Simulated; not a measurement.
Single-point calculation, with input and output: Cu

Cu (I4/mmm, 1 atom in the cell), computed with DFT PBE, scalar-relativistic, plane waves, PAW, no spin polarisation.

The structure derives from a Materials Project entry. Figures and captions count atoms from 1; the log counts them from 0 in places.

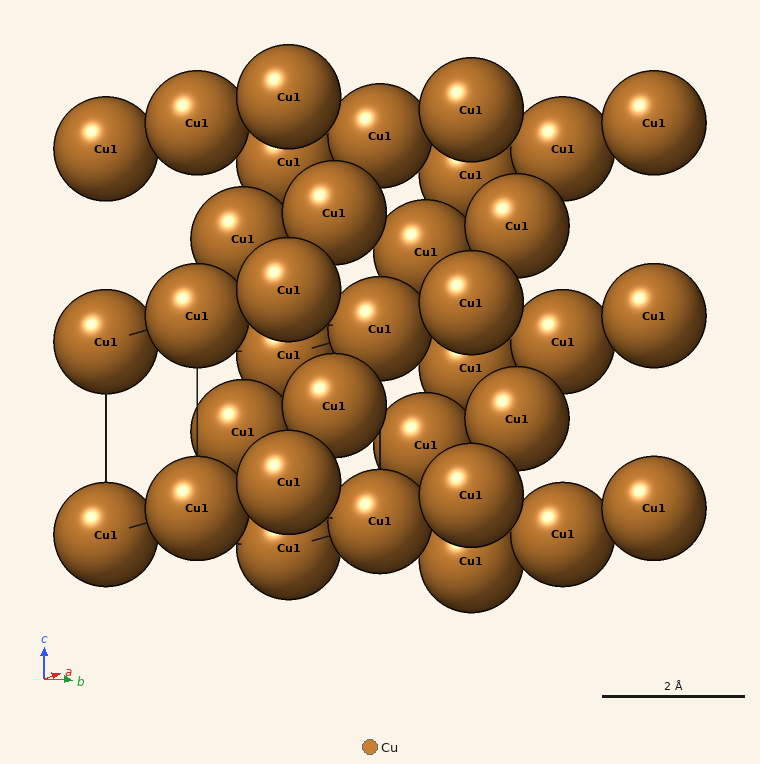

**Figure 1.** The input geometry (spheres-only view of the cell 2 times as large as that of the calculation, set on its symmetry axes, repeated 2 × 2 × 2, seen at an oblique angle; atoms are numbered from 1 in the order of the input).

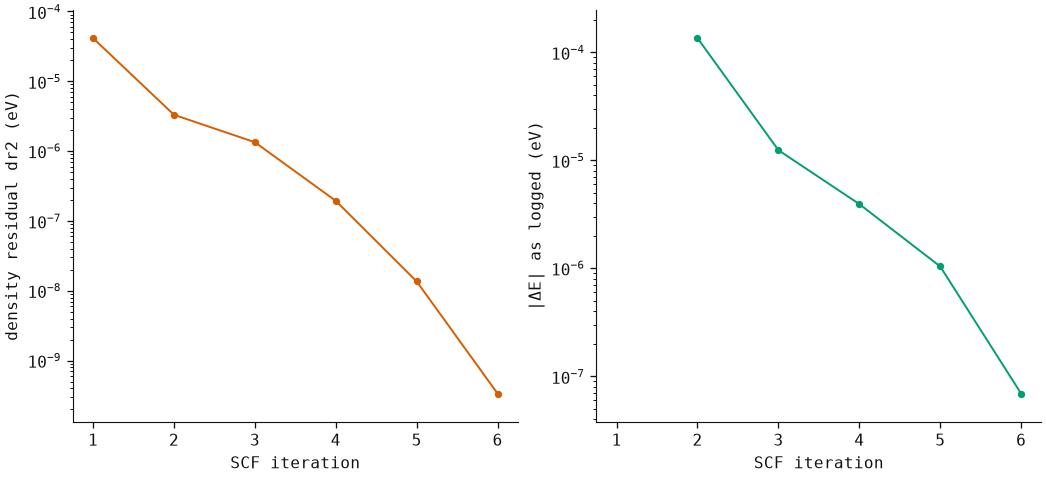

**Figure 2.** Convergence of the self-consistent field: density residual dr2 and size of the energy change against the SCF iteration. The residual falls at every step.

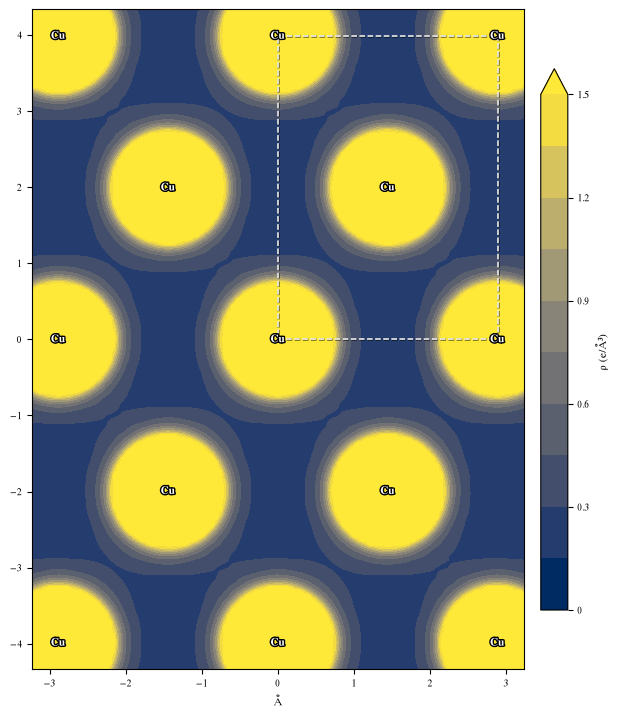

**Figure 3.** Valence pseudo-density on the (101̄) plane of the conventional cell. The plane passes through Cu nuclei. Cu–Cu (2.46 Å): ρ is about 0.29 e/Å³ halfway. Away from the nuclei the density in this plane falls to 0.2 e/Å³ at its lowest. The fields are those of the smooth PAW valence density.

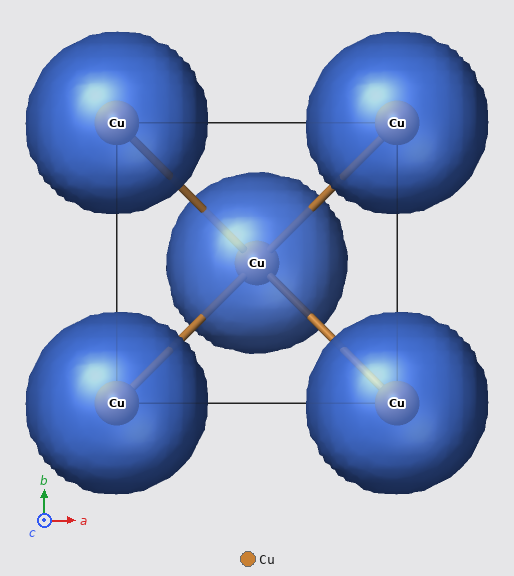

**Figure 4.** Isosurface of the valence electron density at 0.5 e/Å³ (blue), seen along the c axis. Sticks mark near contacts. The outline is the cell set on symmetry axes. At this value the density breaks into separate islands; it holds about 90 % of the electrons treated as valence (semicore included). It is pinched off along the Cu–Cu (2.46 Å) and Cu–Cu (2.75 Å) contacts. On the grid the lowest density along these lines, outside the cores, is 0.29 e/Å³ (Cu–Cu, 2.46 Å) and 0.23 e/Å³ (Cu–Cu, 2.75 Å).

The input and output of the run follow.

## Input
```yaml
crystal:
  lattice:
    - [-1.44279332, 1.44279332, 1.37608145]
    - [1.44279332, -1.44279332, 1.37608145]
    - [1.44279332, 1.44279332, -1.37608145]
  atoms:
    - { symbol: Cu, position: [0.0, 0.0, 0.0] }
basis:
  ecutwfc: 420
  fft_grid_basis: typed
kpoints:
  mp_grid: { grid: [16, 16, 16] }
hamiltonian:
  xc: pbe
scf:
  occupations: { method: gaussian, width: 0.05 }
output:
  forces: true
  stress: true
  eigenvalues: true
  bader: true
  write_density: true
  volumetric_format: npy
  elf: true
```

Command:
```bash
dft run input.yaml --threads 1 --pin off --max-ram 2560MiB --backend cpu --events-out ev --progress --plain --runs-dir out
```

## Log
```
Engine: dft, aarch64-unknown-linux-gnu
Pseudopotentials: kind: paw
Pseudopotential: Cu, paw, valence charge 19, recommended cutoff 420 eV (normal), Cu.paw
Functional definition: PBE
  parameter kappa = 0.804
  parameter beta = 0.06672455060314922
  exchange = pbe_x(kappa = kappa, mu = beta*pi^2/3)
  correlation = pbe_c(beta = beta)
Crystal: 1 atoms, lattice volume = 11.458 Å³
Basis set: ecut = 420 eV, 225 PW (Γ), exchange–correlation on 36×36×36 points (8 copies of the dense FFT grid, shifted against one another)
Bands: 14, of which v1, the nominal top of the filled ones, is band 10 counted from 1 (9 counted from 0)
Symmetry: 16 space group operations
Space group: I4/mmm (ITA 139), of the structure as read, at distance tolerance 2.3e-5 Å
k-points: 349 of 4096
Non-local potential: Cu, projectors of the file, l = 0: 3, l = 1: 2, l = 2: 3, l = 3: 1
PAW form: soft (Blöchl's): semilocal exchange-correlation on the pseudo side does not see the compensation charge
PAW one-centre angular grid: Cu, 590 points (default); XC on 64 Gauss nodes
Initial density: superposition of atomic densities (neutral atoms: chi_scale 0, normalization atom), corrected by the library's trained network
Initial wavefunctions: pseudopotential atomic-orbital guess
Functional: x = pbe(κ = 0.804, μ = 0.2195149727645171), c = pbe(β = 0.06672455060314922)
SCF iter   1: F=—  HF=-6625.121389 eV  |F-HF|=—  |Δ(HF+E_count)|=         —  Δρ=1.11e-3  dr2=4.15e-5  ethr=1.77e-3  ⟨swp⟩=5.4  Hψ=24739  notcnv=0
preconditioner: auto → none  [metal: Δε(μ)=0.010 eV  Ē_g=17.582 eV  σ=0.050 eV  W_gap=0.12  n_scr=0 (ndim 8)  ℏωp=36.4 eV  f_vac=0.000  D(μ)=0.61/eV (n_scr^D=4)]
SCF iter   2: F=—  HF=-6625.121524 eV  |F-HF|=—  |Δ(HF+E_count)|=   1.35e-4  Δρ=4.19e-4  dr2=3.31e-6  ethr=2.19e-7  ⟨swp⟩=2.4  Hψ=11525  notcnv=0
SCF iter   3: F=—  HF=-6625.121537 eV  |F-HF|=—  |Δ(HF+E_count)|=   1.24e-5  Δρ=2.47e-4  dr2=1.34e-6  ethr=1.74e-8  ⟨swp⟩=2.0  Hψ=6660  notcnv=0
SCF iter   4: F=—  HF=-6625.121541 eV  |F-HF|=—  |Δ(HF+E_count)|=   3.93e-6  Δρ=1.06e-4  dr2=1.94e-7  ethr=7.05e-9  ⟨swp⟩=1.9  Hψ=5524  notcnv=0
iter 5 did not close the SCF: its close was put off for the readings that it lacked (scf_convergence_deferred on its scf_iter line)
SCF iter   5: F=-6625.121542 eV  HF=-6625.121542 eV  |F-HF|=6.56e-8  |Δ(HF+E_count)|=   1.04e-6  Δρ=2.79e-5  dr2=1.36e-8  ethr=1.02e-9  ⟨swp⟩=2.0  Hψ=6625  notcnv=0
SCF iter   6: F=-6625.121542 eV  HF=-6625.121542 eV  |F-HF|=1.33e-9  |Δ(HF+E_count)|=   6.93e-8  Δρ=4.35e-6  dr2=3.37e-10  ethr=7.14e-11  ⟨swp⟩=3.0  Hψ=17364  notcnv=0
SCF 1 converged in 6 iterations: F = -6625.121542 eV  dr2 = 3.37e-10
  greatest PAW one-centre occupation: 1.000 electrons in one spin orbital (limit 2), on the Cu atom at site 0 (counted from 0), in its partial waves of l = 0
SCF converged after 6 iterations
Free energy (F): -6625.121542 eV
Harris-Foulkes:  -6625.121542 eV  (|F-HF|=1.33e-9)
Internal energy: -6625.120783 eV  (E = F + TS)
E sigma→0 (E₀):  -6625.121162 eV
Entropy (-TS):   -0.000759 eV (-0.759 meV/atom)
Fermi energy:    17.464440 eV
--- Per-component energies (eV) ---
  E_band       = -348.478172
  E_kinetic    = 300.352312
  E_local      = -3994.126027  (includes V_loc(G=0)·N_el)
  E_nonlocal   = 389.494341
  E_hartree    = 1761.409665
  E_xc         = -89.858525
  E_vxc        = -115.984195  (∫ρ·V_xc dr)
  E_paw        = -1662.458176  (= ΣΔE_a)
  E_vpaw       = -451.034241  (= ΣTr[D̂ρ^β])
  E_aug_tail   = 0.000278  (compensation charges beyond the density's cutoff)
  E_ewald      = -3329.934651
  E_smearing   = -0.000759  (= −TS)
  E_closure    = -0.000000  (closes the sum)
  Σ components = -6625.121542   (vs F -6625.121542, Δ=0.00e0)
--- Forces (eV/Å), atoms counted from 1 ---
  atom   1  Cu     0.00000000     0.00000000     0.00000000
  max |Σ_I F_I| component: 3.94e-31 eV/Å
--- Stress (GPa, compression-positive) ---
        7.199645       0.000000       0.000000
        0.000000       7.199645       0.000000
        0.000000       0.000000       7.363072
  P = ⅓ Tr σ = 7.2541 GPa (72.541 kbar)
--- Band table (eV; the first three rows and the last of 349) ---
  k-point 0: bands = ["-95.2308", "-52.5340", "-52.5313", "-52.5313", "7.7908", "14.1225", "14.3204", "14.3204", "15.2031", "15.4113", "42.3067", "42.3067", "43.5668", "46.0559"]
  k-point 1: bands = ["-95.2301", "-52.5361", "-52.5355", "-52.5311", "7.9401", "14.1250", "14.2944", "14.3790", "15.1735", "15.4083", "40.3986", "42.2193", "43.1936", "44.7269"]
  k-point 2: bands = ["-95.2283", "-52.5498", "-52.5400", "-52.5307", "8.3812", "14.1252", "14.2208", "14.5486", "15.1031", "15.4008", "37.1501", "41.4101", "42.4355", "43.2337"]
  k-point 348: bands = ["-95.1997", "-52.6295", "-52.6295", "-52.6204", "12.6014", "12.6509", "15.8973", "15.8973", "15.9482", "25.1180", "25.1180", "26.9590", "30.7938", "31.4193"]
--- Bader charges: 1 site ---
  site symbol  charge [e]  shift [e]
     0     Cu      0.0000     0.0000
  estimated error of the sums over rays = 2.8e-7 e
```

## Key numbers

```json
{"quantity": "outcome", "value": "converged"}
{"quantity": "space group (tolerance 0.01 Å)", "value": "I4/mmm (139)"}
{"quantity": "electrons treated", "value": "19"}
{"quantity": "free energy", "value": "−6625.1215 eV"}
{"quantity": "Fermi energy", "value": "17.464 eV"}
{"quantity": "gap on the k-point mesh", "value": "none (metallic)"}
{"quantity": "pressure", "value": "7.25 GPa"}
{"quantity": "largest force (length of the vector)", "value": "under 0.001 eV/Å"}
{"quantity": "hardware", "value": "1 thread of Arm Neoverse N1, 16 GiB of memory available, shared host"}
{"quantity": "wall time", "value": "20 s"}
{"quantity": "peak memory", "value": "0.34 GiB"}
```

The cell is under a pressure of 7.3 GPa at this level, so it is not at its volume of zero pressure.
